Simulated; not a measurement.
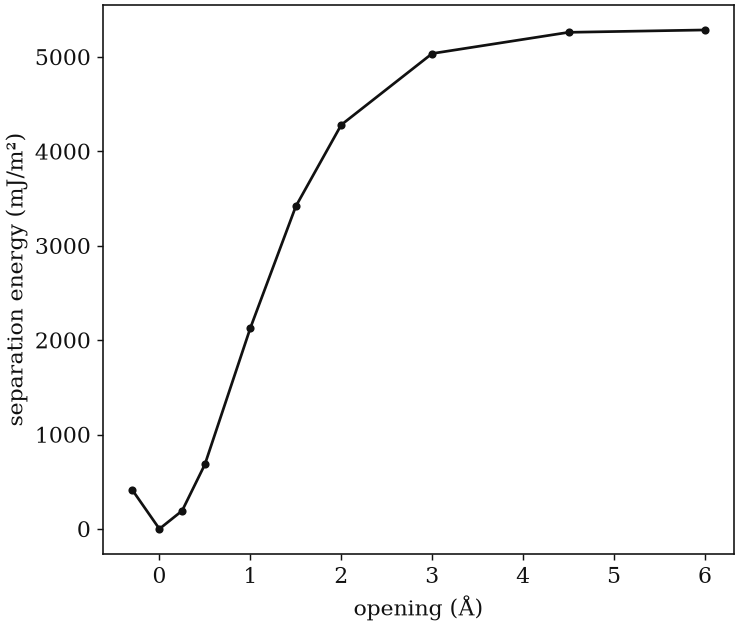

The figure shows the separation energy against opening for Ta, space group Fm-3m (No. 225).

Starting cell:
```
CELL_PARAMETERS angstrom
-2.10393 -2.10393 0.00000
2.10393 -2.10393 0.00000
0.00000 0.00000 8.41571
ATOMIC_POSITIONS crystal
Ta 0.00000 0.00000 0.87500
Ta 0.50000 0.50000 0.12500
Ta 0.00000 0.00000 0.37500
Ta 0.50000 0.50000 0.62500
```

Calculation: rigid opening of a crystal across a plane by lengthening cell vector c along the normal, one cut a cell, unrelaxed, by plane-wave density functional theory with PAW datasets, free energies less that of the undisturbed cell; scalar-relativistic. Level: r2SCAN, no spin polarisation.

```csv
setting,value
wave cutoff,500 eV
k mesh,20×20×7
occupations,Gaussian
smearing width,0.15 eV
k shift,"(0, 0, 0) (mesh steps)"
start,relaxed
height of the cut,0 (fraction of cell vector c)
```

From this curve and the settings, what does the calculation give for the traction at the same points?

The traction goes from −30.06 GPa at opening −0.30 Å to 0.05 GPa at 6.00 Å, not monotonically, with a high of 29.22 GPa at 1.00 Å.

| opening (Å) | traction (GPa) |
| --- | --- |
| −0.30 | −30.06 |
| 0.00 | 0.04 |
| 0.25 | 14.22 |
| 0.50 | 24.92 |
| 1.00 | 29.22 |
| 1.50 | 21.63 |
| 2.00 | 13.21 |
| 3.00 | 3.63 |
| 4.50 | 0.41 |
| 6.00 | 0.05 |

Timing: 10 of the runs behind this (r2SCAN single point; inputs of 4 atoms) took 56 s to 1.8 min of wall time each (median 81 s), on 2 threads of Intel Xeon at 2.5 GHz (Skylake/Cascade Lake). Launch command: `dft run input.yaml --threads 2 --pin off --max-ram 5120MiB --backend cpu --events-out ev --progress --plain --runs-dir out`. The hosts were shared with other jobs. The program was a development build.
